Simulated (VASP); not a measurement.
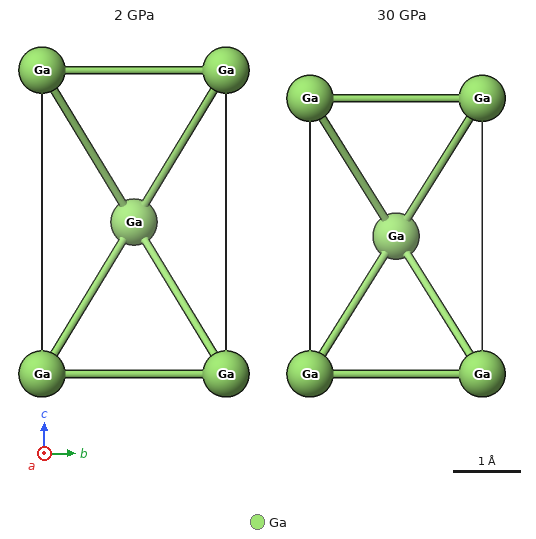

A crystal of Ga (set up in I4/mmm), relaxed (cell and atoms) at several target pressures. The picture shows the first and the last member. Style: ball-and-stick. Shown: the conventional cell (2 times the calculation's cell), along the a axis. Lengths and directions refer to the drawn axes.

Computed with VASP 6.6.1: PBEsol, VASP PAW PBE potentials, recommended. Settings: plane-wave cutoff 600 eV; k-point mesh 13 × 13 × 13; occupations fermi-dirac; smearing width 0.05 eV; no spin polarisation.

```csv
pressure (GPa),volume (Å³/atom),a (Å),c (Å)
2,17.105,2.747,4.534
5,?,?,?
10,15.603,2.684,4.333
20,14.408,2.618,4.205
30,13.584,2.570,4.114
```

One row is withheld. What does the calculation give there?

Answer. A parabola through three neighbouring rows (2, 10, 20) gives, with Lagrange weights, (0.5208)(17.105) + (0.5625)(15.603) + (−0.0833)(14.408) = 16.485 Å³/atom. The calculation gives 16.406 Å³/atom (a = 2.726 Å, c = 4.415 Å). The estimate is 0.079 Å³/atom too high. From the first member to the last: Ga–Ga 2.985 → 2.745 Å, Ga–Ga 2.747 → 2.570 Å.

The whole series:

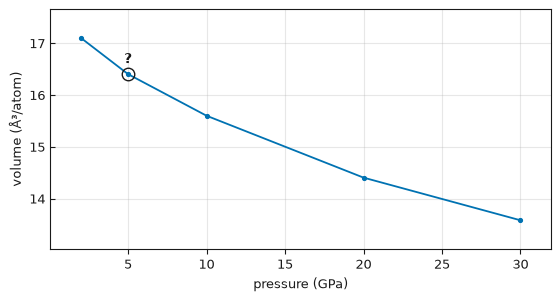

Time and hardware: 5 timed runs behind this (PBEsol cell relaxation) took 38 to 91 s of wall time each (median 70 s), on one MPI rank of Intel Xeon 6975P-C (Granite Rapids). Launch command: `mpirun -np 1 vasp_std > vasp.out`. The hosts were shared with other jobs, which can slow a run.
